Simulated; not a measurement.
## Run report: Pt16H, geometry relaxation (part 1 of 3)

System: Pt16H (slab, 17 atoms in the cell).
Method: DFT PBE+D3(BJ), scalar-relativistic, plane waves, PAW, no spin polarisation.

The structure derives from an entry of the Crystallography Open Database. The input holds or restrains some coordinates.

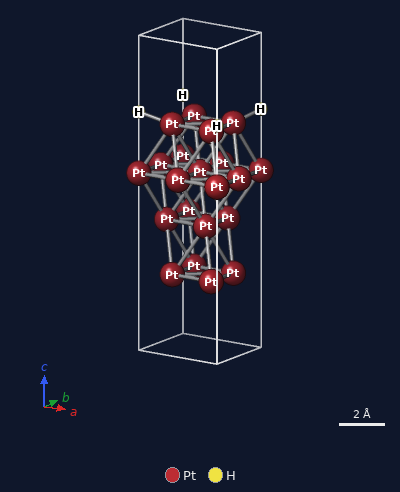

**Figure 1.** The structure as given in the input (ball-and-stick view of the cell of the calculation, with the vacuum cut short, seen slightly off an axis). An atom can appear more than once, as a periodic image.

## Input
```yaml
crystal:
  lattice:
    - [5.555888461, 0.0, 0.0]
    - [-2.7779442305, 4.8115405478, 0.0]
    - [0.0, 0.0, 25.8045458987]
  atoms:
    - { symbol: Pt, position: [0.3333333333, 0.1666666667, 0.329399325] }
    - { symbol: Pt, position: [0.3333333333, 0.6666666667, 0.329399325] }
    - { symbol: Pt, position: [0.8333333333, 0.1666666667, 0.329399325] }
    - { symbol: Pt, position: [0.8333333333, 0.6666666667, 0.329399325] }
    - { symbol: Pt, position: [0.6666666667, 0.3333333333, 0.4172978671] }
    - { symbol: Pt, position: [0.6666666667, 0.8333333333, 0.4172978671] }
    - { symbol: Pt, position: [0.1666666667, 0.3333333333, 0.4172978671] }
    - { symbol: Pt, position: [0.1666666667, 0.8333333333, 0.4172978671] }
    - { symbol: Pt, position: [0.0, 0.5, 0.5046029143] }
    - { symbol: Pt, position: [0.0, 0.0, 0.5046029143] }
    - { symbol: Pt, position: [0.5, 0.5, 0.5046029143] }
    - { symbol: Pt, position: [0.5, 0.0, 0.5046029143] }
    - { symbol: Pt, position: [0.3333333333, 0.6666666667, 0.5935036549] }
    - { symbol: Pt, position: [0.3333333333, 0.1666666667, 0.5935036549] }
    - { symbol: Pt, position: [0.8333333333, 0.6666666667, 0.5935036549] }
    - { symbol: Pt, position: [0.8333333333, 0.1666666667, 0.5935036549] }
    - { symbol: H, position: [0.0, 0.0, 0.6121050286] }
basis:
  ecutwfc: 420
kpoints:
  mp_grid: { grid: [6, 6, 1] }
hamiltonian:
  xc: pbe
  dispersion: d3bj
scf:
  occupations: { method: gaussian, width: 0.1 }
output:
  forces: true
  eigenvalues: true
  write_density: true
  write_potential: true
  elf: true
  volumetric_format: npy
relax:
  adjacent_minimum: "off"
  f_tol: 0.03
  max_steps: 70
  constraints: [{ sites: [0, 1, 2, 3, 4, 5, 6, 7] }]
efield:
  axis: 3
  dipole_correction: true
```

Run on 4 threads of Intel Xeon (Sapphire Rapids), 64 GiB of memory available, shared host.

Run as:
```bash
dft run input.yaml --threads 4 --pin off --max-ram 10240MiB --backend cpu --events-out ev --progress --plain --runs-dir out
```

## What the program printed
```
Engine: dft, x86_64-unknown-linux-gnu
Pseudopotentials: kind: paw
Pseudopotential: Pt, paw, valence charge 18, recommended cutoff 420 eV (normal), Pt.paw
Pseudopotential: H, paw, valence charge 1, recommended cutoff 420 eV (normal), H.paw
Functional definition: PBE
  parameter kappa = 0.804
  parameter beta = 0.06672455060314922
  exchange = pbe_x(kappa = kappa, mu = beta*pi^2/3)
  correlation = pbe_c(beta = beta)
Crystal: 17 atoms, lattice volume = 689.817 Å³
Basis set: ecut = 420 eV, 13539 PW (Γ), exchange–correlation on 80×80×360 points (8 copies of the dense FFT grid, shifted against one another)
Bands: 174, of which v1, the nominal top of the filled ones, is band 145 counted from 1 (144 counted from 0)
Symmetry: 6 space group operations
Space group: P3m1 (ITA 156), of the structure as read, at distance tolerance 8.8e-5 Å
k-points: 7 of 36 (time reversal used)
Non-local potential: Pt, projectors of the file, l = 0: 3, l = 1: 2, l = 2: 2, l = 3: 1
Non-local potential: H, projectors of the file, l = 0: 2, l = 1: 1
PAW form: soft (Blöchl's): semilocal exchange-correlation on the pseudo side does not see the compensation charge
PAW one-centre angular grid: Pt, 590 points (default); XC on 64 Gauss nodes
PAW one-centre angular grid: H, 110 points (default); XC on 64 Gauss nodes
Initial density: superposition of atomic densities (neutral atoms: chi_scale 0, normalization atom), corrected by the library's trained network
Initial wavefunctions: pseudopotential atomic-orbital guess
Functional: x = pbe(κ = 0.804, μ = 0.2195149727645171), c = pbe(β = 0.06672455060314922)
SCF iter   1: F=—  HF=-200388.776055 eV  |F-HF|=—  |Δ(HF+E_count)|=         —  Δρ=9.04e-3  dr2=8.69e0  ethr=1.77e-3  p=-0.029 e·Å  D=-7.70e-3 V/Å  ΔV_dip=0.20 eV  dr2_dipole=3.37e0  V_vac-E_F(+/−)=5.34/5.14 eV  ⟨swp⟩=7.1  Hψ=5204  notcnv=0  defer=45
efield: sawtooth ramp at fractional position 0.9208 (placed from the atoms, in the widest stretch of the axis that holds none; the zero of the levels goes with the place), width 0.1000; the density the first Hamiltonian is built on has a dipole p = -0.029 e·Å; the dipole correction subtracts the counter field D = -7.70e-3 V/Å, which shifts the + side's vacuum level by +0.20 eV against the − side's; the planar-averaged density in the ramp window peaks in size at 1.3e-5 e/Å³
preconditioner: auto → LDOS  [metal: Δε(μ)=0.004 eV  Ē_g=7.468 eV  σ=0.100 eV  W_gap=0.02  n_scr=150 (ndim 8)  ℏωp=17.9 eV  f_vac=0.596  D(μ)=24.24/eV (n_scr^D=176)  β→1.0]
SCF iter   2: F=—  HF=-200388.705770 eV  |F-HF|=—  |Δ(HF+E_count)|=   7.03e-2  Δρ=3.87e-3  dr2=1.72e-1  ethr=1.77e-3  p=0.052 e·Å  D=1.37e-2 V/Å  ΔV_dip=-0.35 eV  dr2_dipole=1.17e-3  V_vac-E_F(+/−)=5.55/5.90 eV  ⟨swp⟩=1.0  Hψ=1407  notcnv=0  defer=94
SCF iter   3: F=—  HF=-200388.684741 eV  |F-HF|=—  |Δ(HF+E_count)|=   2.10e-2  Δρ=1.61e-3  dr2=1.57e-1  ethr=5.96e-5  p=-0.011 e·Å  D=-2.86e-3 V/Å  ΔV_dip=0.07 eV  dr2_dipole=4.82e-2  V_vac-E_F(+/−)=5.57/5.49 eV  ⟨swp⟩=3.0  Hψ=2031  notcnv=0  defer=113
SCF iter   4: F=—  HF=-200388.673371 eV  |F-HF|=—  |Δ(HF+E_count)|=   1.14e-2  Δρ=7.30e-4  dr2=1.23e-2  ethr=5.42e-5  p=0.014 e·Å  D=3.76e-3 V/Å  ΔV_dip=-0.10 eV  dr2_dipole=1.08e-4  V_vac-E_F(+/−)=5.57/5.67 eV  ⟨swp⟩=2.0  Hψ=1636  notcnv=0  defer=113
SCF iter   5: F=—  HF=-200388.671491 eV  |F-HF|=—  |Δ(HF+E_count)|=   1.88e-3  Δρ=2.92e-4  dr2=1.64e-3  ethr=4.27e-6  p=0.011 e·Å  D=2.94e-3 V/Å  ΔV_dip=-0.08 eV  dr2_dipole=9.01e-6  V_vac-E_F(+/−)=5.57/5.65 eV  ⟨swp⟩=2.7  Hψ=1908  notcnv=0  defer=99
SCF iter   6: F=—  HF=-200388.671420 eV  |F-HF|=—  |Δ(HF+E_count)|=   7.15e-5  Δρ=1.38e-4  dr2=7.15e-4  ethr=5.68e-7  p=0.010 e·Å  D=2.75e-3 V/Å  ΔV_dip=-0.07 eV  dr2_dipole=1.18e-5  V_vac-E_F(+/−)=5.57/5.64 eV  ⟨swp⟩=2.3  Hψ=1651  notcnv=0  defer=99
SCF iter   7: F=—  HF=-200388.671421 eV  |F-HF|=—  |Δ(HF+E_count)|=   8.21e-7  Δρ=7.53e-5  dr2=1.20e-4  ethr=2.47e-7  p=0.011 e·Å  D=2.80e-3 V/Å  ΔV_dip=-0.07 eV  dr2_dipole=1.78e-6  V_vac-E_F(+/−)=5.57/5.64 eV  ⟨swp⟩=1.6  Hψ=1153  notcnv=0  defer=99
SCF iter   8: F=-200388.671408 eV  HF=-200388.671419 eV  |F-HF|=1.19e-5  |Δ(HF+E_count)|=   1.26e-6  Δρ=3.04e-5  dr2=1.89e-5  ethr=7.79e-9  p=0.011 e·Å  D=2.78e-3 V/Å  ΔV_dip=-0.07 eV  dr2_dipole=3.00e-7  V_vac-E_F(+/−)=5.57/5.64 eV  ⟨swp⟩=22.3  Hψ=12937  notcnv=0
SCF 1 converged in 8 iterations: F = -200388.671408 eV  dr2 = 1.89e-5
  greatest PAW one-centre occupation: 1.000 electrons in one spin orbital (limit 2), on the Pt atom at site 4 (counted from 0), in its partial waves of l = 0
relax step   1: F+E_penalty+E_count = -200388.67140753 eV  Δ(F+E_penalty+E_count) = +0.000e0 eV  max|allowed force component| = 1.951e0 eV/Å  Δτ_max = 0.0000 Å  (8 SCF iters, dr2 threshold 2.25e-5 eV, accepted)
Initial density: handed on by an earlier stage of this run
Initial wavefunctions: those handed on with the density
iter 1 solved again at ethr=4.32e-5 eV; its pass at ethr=3.10e-3 eV (dr2=1.25e-1 eV) is discarded
SCF iter   1: F=—  HF=-200389.035512 eV  |F-HF|=—  |Δ(HF+E_count)|=         —  Δρ=4.68e-3  dr2=1.03e-1  ethr=4.32e-5  p=0.011 e·Å  D=2.79e-3 V/Å  ΔV_dip=-0.07 eV  dr2_dipole=6.35e-3  V_vac-E_F(+/−)=5.56/5.64 eV  ⟨swp⟩=2.7  Hψ=4419  notcnv=0  defer=125
efield: sawtooth ramp at fractional position 0.9208 (handed on by an earlier solve), width 0.1000; the density the first Hamiltonian is built on has a dipole p = 0.011 e·Å; the dipole correction subtracts the counter field D = 2.79e-3 V/Å, which shifts the + side's vacuum level by -0.07 eV against the − side's; the planar-averaged density in the ramp window peaks in size at 3.7e-6 e/Å³
preconditioner: auto → LDOS  [metal: Δε(μ)=0.012 eV  Ē_g=7.472 eV  σ=0.100 eV  W_gap=0.06  n_scr=150 (ndim 8)  ℏωp=17.9 eV  f_vac=0.596  D(μ)=25.85/eV (n_scr^D=200)  β→1.0]
SCF iter   2: F=—  HF=-200389.038852 eV  |F-HF|=—  |Δ(HF+E_count)|=   3.34e-3  Δρ=2.23e-3  dr2=5.96e-2  ethr=3.56e-5  p=0.003 e·Å  D=7.34e-4 V/Å  ΔV_dip=-0.02 eV  dr2_dipole=5.15e-4  V_vac-E_F(+/−)=5.61/5.62 eV  ⟨swp⟩=3.0  Hψ=2302  notcnv=0  defer=125
SCF iter   3: F=—  HF=-200389.025310 eV  |F-HF|=—  |Δ(HF+E_count)|=   1.35e-2  Δρ=8.57e-4  dr2=1.46e-2  ethr=2.06e-5  p=0.008 e·Å  D=2.14e-3 V/Å  ΔV_dip=-0.06 eV  dr2_dipole=5.15e-5  V_vac-E_F(+/−)=5.58/5.63 eV  ⟨swp⟩=2.9  Hψ=2127  notcnv=0  defer=126
SCF iter   4: F=—  HF=-200389.021883 eV  |F-HF|=—  |Δ(HF+E_count)|=   3.43e-3  Δρ=2.49e-4  dr2=8.68e-4  ethr=5.04e-6  p=0.010 e·Å  D=2.49e-3 V/Å  ΔV_dip=-0.06 eV  dr2_dipole=6.15e-6  V_vac-E_F(+/−)=5.57/5.63 eV  ⟨swp⟩=2.4  Hψ=1811  notcnv=0  defer=127
SCF iter   5: F=—  HF=-200389.021728 eV  |F-HF|=—  |Δ(HF+E_count)|=   1.55e-4  Δρ=1.06e-4  dr2=2.35e-4  ethr=3.00e-7  p=0.009 e·Å  D=2.41e-3 V/Å  ΔV_dip=-0.06 eV  dr2_dipole=2.50e-6  V_vac-E_F(+/−)=5.57/5.63 eV  ⟨swp⟩=2.0  Hψ=1694  notcnv=0  defer=129
SCF iter   6: F=-200389.021684 eV  HF=-200389.021723 eV  |F-HF|=3.91e-5  |Δ(HF+E_count)|=   5.41e-6  Δρ=4.96e-5  dr2=4.96e-5  ethr=3.46e-8  p=0.009 e·Å  D=2.45e-3 V/Å  ΔV_dip=-0.06 eV  dr2_dipole=2.72e-7  V_vac-E_F(+/−)=5.57/5.63 eV  ⟨swp⟩=22.7  Hψ=13175  notcnv=0
SCF 2 converged in 6 iterations: F = -200389.021684 eV  dr2 = 4.96e-5
relax step   2: F+E_penalty+E_count = -200389.02168358 eV  Δ(F+E_penalty+E_count) = -3.503e-1 eV  max|allowed force component| = 6.430e-1 eV/Å  Δτ_max = 0.1947 Å  (6 SCF iters, dr2 threshold 1.00e-4 eV, accepted)
SCF iter   1: F=—  HF=-200389.147056 eV  |F-HF|=—  |Δ(HF+E_count)|=         —  Δρ=2.93e-3  dr2=5.60e-2  ethr=2.51e-4  p=0.009 e·Å  D=2.45e-3 V/Å  ΔV_dip=-0.06 eV  dr2_dipole=8.96e-3  V_vac-E_F(+/−)=5.57/5.63 eV  ⟨swp⟩=4.0  Hψ=2934  notcnv=0  defer=112
efield: sawtooth ramp at fractional position 0.9208 (handed on by an earlier solve), width 0.1000; the density the first Hamiltonian is built on has a dipole p = 0.009 e·Å; the dipole correction subtracts the counter field D = 2.45e-3 V/Å, which shifts the + side's vacuum level by -0.06 eV against the − side's; the planar-averaged density in the ramp window peaks in size at 3.1e-6 e/Å³
preconditioner: auto → LDOS  [metal: Δε(μ)=0.013 eV  Ē_g=7.451 eV  σ=0.100 eV  W_gap=0.07  n_scr=150 (ndim 8)  ℏωp=17.9 eV  f_vac=0.595  D(μ)=25.32/eV (n_scr^D=200)  β→1.0]
SCF iter   2: F=—  HF=-200389.145697 eV  |F-HF|=—  |Δ(HF+E_count)|=   1.36e-3  Δρ=8.50e-4  dr2=7.78e-3  ethr=1.94e-5  p=0.008 e·Å  D=2.08e-3 V/Å  ΔV_dip=-0.05 eV  dr2_dipole=1.48e-4  V_vac-E_F(+/−)=5.58/5.63 eV  ⟨swp⟩=3.0  Hψ=2159  notcnv=0  defer=122
SCF iter   3: F=—  HF=-200389.145503 eV  |F-HF|=—  |Δ(HF+E_count)|=   1.93e-4  Δρ=5.72e-4  dr2=6.74e-3  ethr=2.69e-6  p=0.013 e·Å  D=3.35e-3 V/Å  ΔV_dip=-0.09 eV  dr2_dipole=5.53e-6  V_vac-E_F(+/−)=5.55/5.63 eV  ⟨swp⟩=3.0  Hψ=2198  notcnv=0  defer=122
SCF iter   4: F=—  HF=-200389.144091 eV  |F-HF|=—  |Δ(HF+E_count)|=   1.41e-3  Δρ=2.38e-4  dr2=8.64e-4  ethr=2.33e-6  p=0.011 e·Å  D=2.98e-3 V/Å  ΔV_dip=-0.08 eV  dr2_dipole=2.28e-5  V_vac-E_F(+/−)=5.55/5.63 eV  ⟨swp⟩=2.0  Hψ=1622  notcnv=0  defer=122
SCF iter   5: F=—  HF=-200389.143914 eV  |F-HF|=—  |Δ(HF+E_count)|=   1.77e-4  Δρ=7.98e-5  dr2=1.55e-4  ethr=2.99e-7  p=0.011 e·Å  D=3.00e-3 V/Å  ΔV_dip=-0.08 eV  dr2_dipole=5.78e-9  V_vac-E_F(+/−)=5.55/5.63 eV  ⟨swp⟩=2.1  Hψ=1691  notcnv=0  defer=122
SCF iter   6: F=—  HF=-200389.143897 eV  |F-HF|=—  |Δ(HF+E_count)|=   1.68e-5  Δρ=3.03e-5  dr2=2.62e-5  ethr=5.36e-8  p=0.011 e·Å  D=2.89e-3 V/Å  ΔV_dip=-0.07 eV  dr2_dipole=1.64e-8  V_vac-E_F(+/−)=5.56/5.63 eV  ⟨swp⟩=2.0  Hψ=1707  notcnv=0  defer=122
SCF iter   7: F=-200389.143892 eV  HF=-200389.143896 eV  |F-HF|=3.97e-6  |Δ(HF+E_count)|=   1.13e-6  Δρ=1.63e-5  dr2=5.79e-6  ethr=8.94e-9  p=0.011 e·Å  D=2.89e-3 V/Å  ΔV_dip=-0.07 eV  dr2_dipole=2.42e-7  V_vac-E_F(+/−)=5.56/5.63 eV  ⟨swp⟩=22.3  Hψ=11972  notcnv=0
SCF 3 converged in 7 iterations: F = -200389.143892 eV  dr2 = 5.79e-6
relax step   3: F+E_penalty+E_count = -200389.14389218 eV  Δ(F+E_penalty+E_count) = -1.222e-1 eV  max|allowed force component| = 2.979e-1 eV/Å  Δτ_max = 0.1950 Å  (7 SCF iters, dr2 threshold 2.58e-5 eV, accepted)
SCF iter   1: F=—  HF=-200389.159758 eV  |F-HF|=—  |Δ(HF+E_count)|=         —  Δρ=1.56e-3  dr2=8.42e-3  ethr=4.08e-5  p=0.011 e·Å  D=2.89e-3 V/Å  ΔV_dip=-0.07 eV  dr2_dipole=6.06e-5  V_vac-E_F(+/−)=5.56/5.63 eV  ⟨swp⟩=3.3  Hψ=2363  notcnv=0  defer=133
efield: sawtooth ramp at fractional position 0.9208 (handed on by an earlier solve), width 0.1000; the density the first Hamiltonian is built on has a dipole p = 0.011 e·Å; the dipole correction subtracts the counter field D = 2.89e-3 V/Å, which shifts the + side's vacuum level by -0.07 eV against the − side's; the planar-averaged density in the ramp window peaks in size at 2.8e-6 e/Å³
preconditioner: auto → LDOS  [metal: Δε(μ)=0.008 eV  Ē_g=7.436 eV  σ=0.100 eV  W_gap=0.04  n_scr=150 (ndim 8)  ℏωp=17.9 eV  f_vac=0.594  D(μ)=25.18/eV (n_scr^D=200)  β→1.0]
SCF iter   2: F=—  HF=-200389.159103 eV  |F-HF|=—  |Δ(HF+E_count)|=   6.55e-4  Δρ=5.40e-4  dr2=2.87e-3  ethr=2.91e-6  p=0.012 e·Å  D=3.27e-3 V/Å  ΔV_dip=-0.08 eV  dr2_dipole=3.31e-4  V_vac-E_F(+/−)=5.55/5.63 eV  ⟨swp⟩=3.0  Hψ=2575  notcnv=0  defer=133
SCF iter   3: F=—  HF=-200389.158524 eV  |F-HF|=—  |Δ(HF+E_count)|=   5.79e-4  Δρ=2.03e-4  dr2=9.16e-4  ethr=9.92e-7  p=0.010 e·Å  D=2.54e-3 V/Å  ΔV_dip=-0.07 eV  dr2_dipole=5.26e-5  V_vac-E_F(+/−)=5.57/5.63 eV  ⟨swp⟩=2.6  Hψ=1980  notcnv=0  defer=133
SCF iter   4: F=—  HF=-200389.158400 eV  |F-HF|=—  |Δ(HF+E_count)|=   1.24e-4  Δρ=7.48e-5  dr2=6.53e-5  ethr=3.17e-7  p=0.012 e·Å  D=3.03e-3 V/Å  ΔV_dip=-0.08 eV  dr2_dipole=2.96e-7  V_vac-E_F(+/−)=5.55/5.63 eV  ⟨swp⟩=2.6  Hψ=1685  notcnv=0  defer=133
SCF iter   5: F=—  HF=-200389.158393 eV  |F-HF|=—  |Δ(HF+E_count)|=   6.46e-6  Δρ=3.66e-5  dr2=2.30e-5  ethr=2.26e-8  p=0.011 e·Å  D=2.98e-3 V/Å  ΔV_dip=-0.08 eV  dr2_dipole=3.20e-8  V_vac-E_F(+/−)=5.56/5.63 eV  ⟨swp⟩=3.0  Hψ=1959  notcnv=0  defer=133
SCF iter   6: F=-200389.158387 eV  HF=-200389.158394 eV  |F-HF|=7.01e-6  |Δ(HF+E_count)|=   7.19e-7  Δρ=2.02e-5  dr2=9.38e-6  ethr=3.34e-9  p=0.011 e·Å  D=3.00e-3 V/Å  ΔV_dip=-0.08 eV  dr2_dipole=3.33e-9  V_vac-E_F(+/−)=5.56/5.63 eV  ⟨swp⟩=22.0  Hψ=11826  notcnv=0
SCF 4 converged in 6 iterations: F = -200389.158387 eV  dr2 = 9.38e-6
relax step   4: F+E_penalty+E_count = -200389.15838692 eV  Δ(F+E_penalty+E_count) = -1.449e-2 eV  max|allowed force component| = 5.528e-2 eV/Å  Δτ_max = 0.0830 Å  (6 SCF iters, dr2 threshold 9.64e-6 eV, accepted)
```
